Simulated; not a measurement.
```cif
data_structure
_symmetry_space_group_name_H-M 'P 1'
_symmetry_Int_Tables_number 1
_cell_length_a 4.4874
_cell_length_b 4.4874
_cell_length_c 6.9546
_cell_angle_alpha 90.000
_cell_angle_beta 90.000
_cell_angle_gamma 120.000
_cell_volume 121.28
loop_
_atom_site_label
_atom_site_type_symbol
_atom_site_fract_x
_atom_site_fract_y
_atom_site_fract_z
_atom_site_occupancy
Cd1 Cd 0.66667 0.33333 0.48817 1
Cd2 Cd 0.00000 0.00000 0.02391 1
Te1 Te 0.00000 0.00000 0.62300 1
Se1 Se 0.66667 0.33333 0.11292 1
```

Space group P3m1; a cell that goes back to a database of computed crystals (as listed there, or changed since), not necessarily the ambient phase; started from the database structure prototype, which need not be the ambient phase; changed on purpose from its base cell (uniaxial z strain -5.2%); computed pressure about 4 GPa in this cell.

Theory: DFT, PBE, plane waves, PAW.

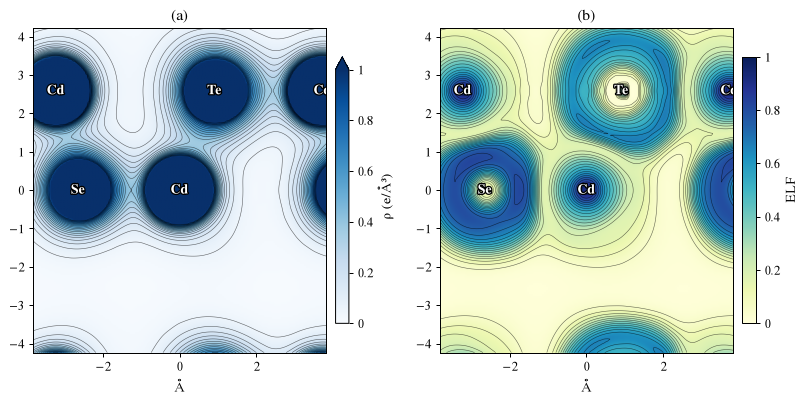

Cd₂TeSe. (a) valence charge density (pseudo); (b) ELF on the (110) plane of the conventional cell.

Core electrons are frozen (PAW), and the valence fields are smoothed inside the atomic spheres.

What does the map show?

The section cuts through Cd, Te and Se sites. Cd–Se (2.61 Å): ρ is about 0.4 e/Å³ halfway; the ELF is about 0.40 at the midpoint. Cd–Te (2.76 Å): ρ at the midpoint is about 0.38 e/Å³; the ELF is about 0.50 at the midpoint and 0.15 at its lowest between the atoms. Cd–Se (2.66 Å): the density is about 0.36 e/Å³ at the midpoint; the ELF is about 0.40 at the midpoint and 0.15 at its lowest between the atoms. Between the atoms the lowest density in this plane is 0.006 e/Å³. The features right at Cd lie inside the PAW spheres, where the map follows smoothed inner orbitals and isn't to be read closely.

Does the calculation give a band gap?

It is gapped, with a Kohn–Sham gap of 0.37 eV at the computed k-points (the band edges may lie off the mesh, which would make the gap smaller).

Timing: the PBE single point behind this (4 atoms in its input) needed 4 s (wall time) on 4 threads of Arm Neoverse V2, with a peak memory of 0.46 GiB. Command: `dft run input.yaml --threads 4 --pin off --max-ram 4608MiB --backend cpu --events-out ev --progress --plain --runs-dir out`. The host was shared with other jobs. The program was a development build.
